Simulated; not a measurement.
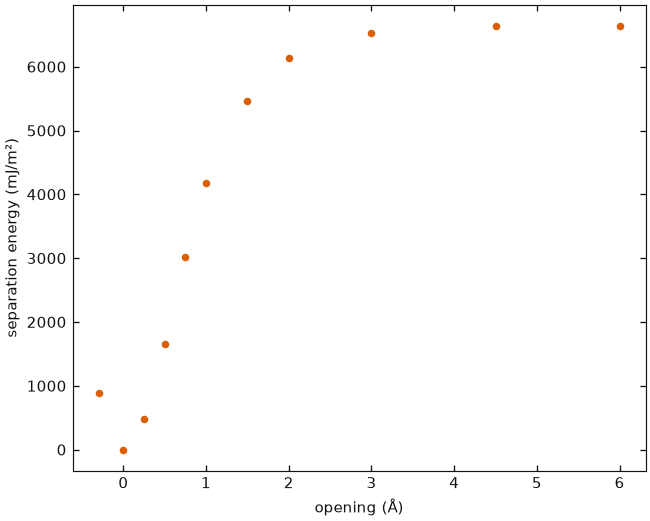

The picture above shows the separation energy against opening for BAs, space group F-43m (No. 216).

Structure:
```yaml
crystal:
  lattice:
    - [-2.39192, -2.39192, 0.00000]
    - [2.39192, -2.39192, 0.00000]
    - [0.00000, 0.00000, 9.56767]
  atoms:
    - { symbol: B, position: [0.50000, 0.50000, 0.18750] }
    - { symbol: B, position: [0.00000, 0.00000, 0.43750] }
    - { symbol: B, position: [0.50000, 0.50000, 0.68750] }
    - { symbol: B, position: [0.00000, 0.00000, 0.93750] }
    - { symbol: As, position: [0.50000, 0.00000, 0.31250] }
    - { symbol: As, position: [0.00000, 0.50000, 0.56250] }
    - { symbol: As, position: [0.50000, 0.00000, 0.81250] }
    - { symbol: As, position: [0.00000, 0.50000, 0.06250] }
```

Computed with an electronic-structure code: rigid opening of a crystal across a plane by lengthening cell vector c along the normal, one cut a cell, unrelaxed, by plane-wave density functional theory with PAW datasets, free energies less that of the undisturbed cell; scalar-relativistic. Level: r2SCAN, no spin polarisation.

```json
{"setting": "wave cutoff", "value": "500 eV"}
{"setting": "k mesh", "value": "8×8×3"}
{"setting": "occupations", "value": "Gaussian"}
{"setting": "smearing width", "value": "0.05 eV"}
{"setting": "k shift", "value": "(0, 0, 0) (mesh steps)"}
{"setting": "start", "value": "relaxed"}
{"setting": "height of the cut", "value": "0 (fraction of cell vector c)"}
```

From this curve and the settings, what does the calculation give for the traction and gap on the k mesh at the same points?

The traction goes from −62 GPa at opening −0.30 Å to 0 GPa at 6.00 Å, not monotonically, with a high of 54 GPa at 0.50 Å. The gap on the k mesh is closed at 8 of the 11 points and is largest, 1.384 eV, at 0.00 Å.

```csv
opening (Å),traction (GPa),gap on the k mesh (eV)
-0.30,-62,0.442
0.00,0,1.384
0.25,36,0.847
0.50,54,0.000
0.75,49,0.000
1.00,41,0.000
1.50,20,0.000
2.00,8,0.000
3.00,2,0.000
4.50,0,0.000
6.00,0,0.000
```

Keep in mind: gap closes along the scan on a mesh chosen for the insulator; odd k mesh can miss points on the zone edge.

Timing: 11 of the runs behind this (r2SCAN single point; inputs of 8 atoms) needed 18 to 40 s of wall time each (median 35 s), on 2 threads of Arm Neoverse V2. Launch command: `dft run input.yaml --threads 2 --pin off --max-ram 5120MiB --backend cpu --events-out ev --progress --plain --runs-dir out`. The hosts were shared with other jobs. The program was a development build.
